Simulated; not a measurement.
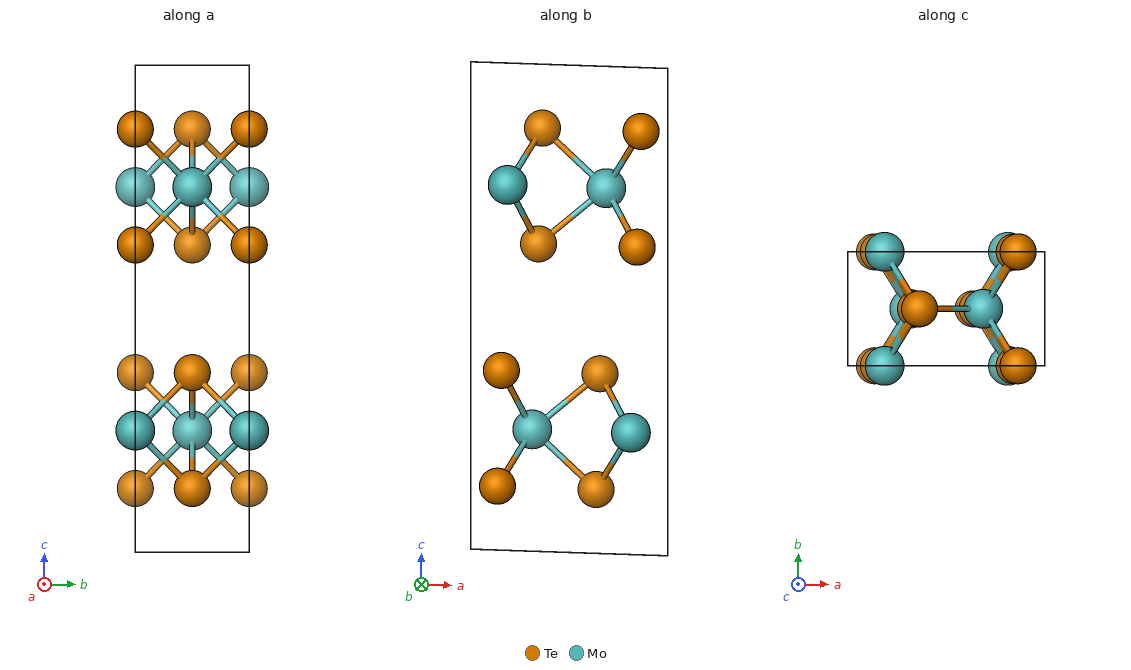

Crystal structure, ball-and-stick style, seen along the a axis, along the b axis and along the c axis. The parallelepiped is the conventional unit cell.

What is the formula unit?

Answer. Te$_{2}$Mo. The cell holds 8 Te, 4 Mo, counting shared atoms by their share.

Which of the Bravais lattices applies?

Answer. Base-centred monoclinic.

State the space group and its number.

Answer. C2/m (No. 12), with Te on 4i, Te on 4i and Mo on 4i.

Describe the coordination of Te.

Answer. Each Te has three Mo in a trigonal pyramidal arrangement.

What do the bonds build: molecules, chains, layers or a framework?

Answer. The contacts within bonding distance build Te2Mo layers parallel to (001).

The structure comes from a structure as deposited in the Crystallography Open Database. The cell was then strained or its atoms displaced on purpose. A calculation with the program used it as input.

Timing: a run of the PBE single point behind this (6 atoms in its input) took 11 s (wall time) on 2 threads of Arm Neoverse V2, with a peak memory of 0.64 GiB. The host was shared with other jobs. The program was a development build.
